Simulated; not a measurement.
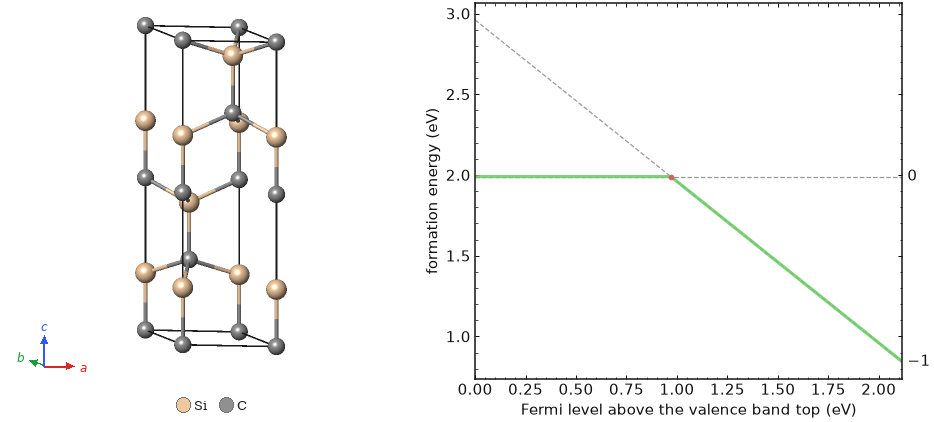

The picture above shows the formation energy of each charge state against the Fermi level for substitution (removed C, added B) in SiC. The thick line follows the lowest charge state; the axis spans the host's computed gap. The cell is drawn beside the plot.

Starting cell:
```
CELL_PARAMETERS angstrom
3.07800 0.00000 0.00000
-1.53900 2.66570 0.00000
0.00000 0.00000 10.07570
ATOMIC_POSITIONS crystal
Si 0.66667 0.33333 0.93780
Si 0.33333 0.66667 0.43780
Si 0.00000 0.00000 0.68790
Si 0.00000 0.00000 0.18790
C 0.66667 0.33333 0.74980
C 0.33333 0.66667 0.24980
C 0.00000 0.00000 0.50050
C 0.00000 0.00000 0.00050
```

Computed with an electronic-structure code: charge states of a point defect in a periodic supercell, each relaxed, energies over the elements' standard states with the Fermi level at the host's valence band top, point-charge and potential alignment terms added, no band filling term, levels over that top; plane waves with PAW datasets; energies extrapolated to zero smearing. Level: PBEsol, allowed.

host atoms in supercell 32; wave cutoff 420 eV; k mesh 2×2×2; occupations Gaussian; smearing width 0.01 eV; k shift (0, 0, 0) (mesh steps); start displacement 0.06 Å; defect kind substitution; removed element C; added element B; defect place (0.6667, 0.3333, 0.7498) (fraction of the host cell vector); host gap 2.117 eV; static dielectric xx yy zz (10.41, 10.41, 11.1).

**Where do the charge transition levels lie?**

The stable charge changes at 0.97 eV (0/−1) above the valence band top.

**Which charge is stable in p-type, intrinsic and n-type conditions?**

The lowest state is 0 at the valence band top, −1 at mid-gap and −1 at the conduction band bottom, 2.12 eV higher.

Keep in mind: a crossing between the sampled k points may be missed; bands overlap; charged cell in a neutralising background; coarse k mesh; random start near the defect, other minima possible; small supercell; starting moments lost.

The computed values:

| charge | formation energy with the Fermi level at the valence band top (eV) |
| --- | --- |
| 0 | 1.99 |
| −1 | 2.96 |

Wall times with 32 atoms in the input: PBEsol single point, 5 s; PBEsol relaxation (2 runs), 46 to 93 s each. They ran on 4 threads of Intel Xeon at 2.5 GHz (Skylake/Cascade Lake). Launch command: `dft run input.yaml --threads 4 --pin off --max-ram 8192MiB --backend cpu --events-out ev --progress --plain --runs-dir out`. This isn't a like-for-like benchmark. The machines were shared, and the program was a development build.
